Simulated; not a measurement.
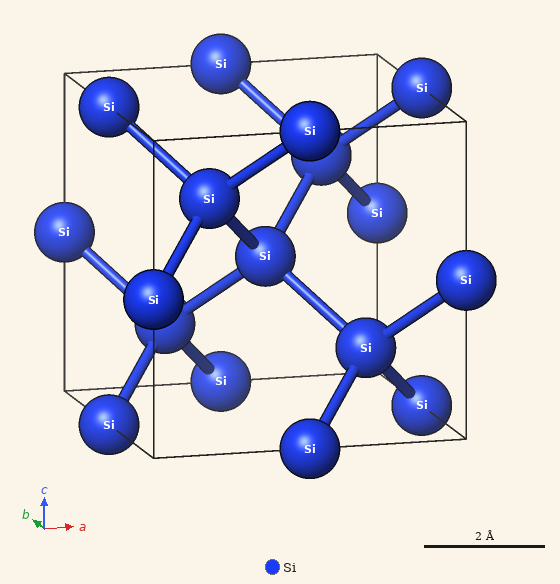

Reference structure: a symmetric starting cell of Si. Style: ball-and-stick. Shown: the conventional cell (4 times the calculation's cell), slightly off an axis. Lengths and directions refer to the drawn axes.

Method: DFT PBE, scalar-relativistic, plane waves, PAW. (plane-wave cutoff 420 eV; k-point mesh 10 × 10 × 10; occupations gaussian; smearing width 0.02 eV; no spin polarisation)

Now this is done to it. The cell is strained by +9.5 % along a and +0.5 % across it (volume +10.6 %), the atoms keeping their fractional coordinates. No relaxation follows. The starting cell wasn't computed here and needn't be at equilibrium, so the pressure needn't be due to the change alone.

Input file:
```yaml
crystal:
  lattice:
    - [0.0, 2.7287214936, 2.7287214936]
    - [2.9731137936, 0.0, 2.7287214936]
    - [2.9731137936, 2.7287214936, 0.0]
  atoms:
    - { symbol: Si, position: [0.5, 0.5, 0.5] }
    - { symbol: Si, position: [0.75, 0.75, 0.75] }
basis:
  ecutwfc: 420
kpoints:
  mp_grid: { grid: [10, 10, 10] }
hamiltonian:
  xc: pbe
scf:
  occupations: { method: gaussian, width: 0.02 }
output:
  forces: true
  stress: true
  eigenvalues: true
```

Question: What is the effect?

Answer: The pressure is −6.0 GPa (not all of it need come from the change, since the unchanged cell can be under pressure at this level too). The principal stresses (compression positive) are −12.0 GPa along a and −3.0 GPa across it. All forces vanish by symmetry. Among the bonded contacts that change: Si–Si 2.352 → 2.436 Å. The space group (tolerance 0.01 Å) goes from Fd-3m (No. 227) to I4_1/amd (No. 141).

The changed structure in the same view:

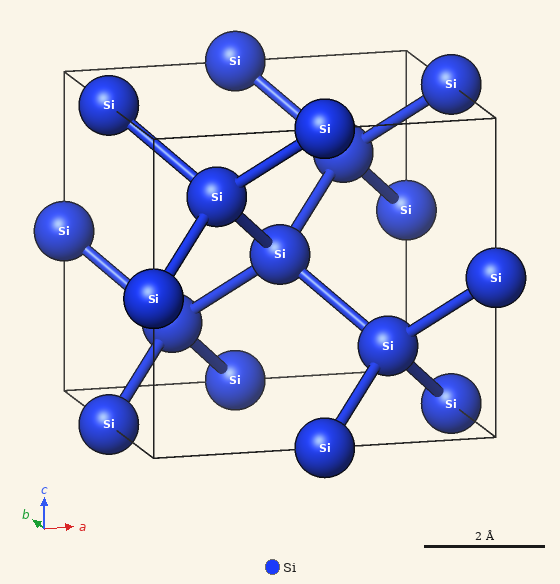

Run time: the PBE single point behind this (2 atoms in its input) took 2.4 s of wall time on one thread (processor not recorded). The program was a development build.
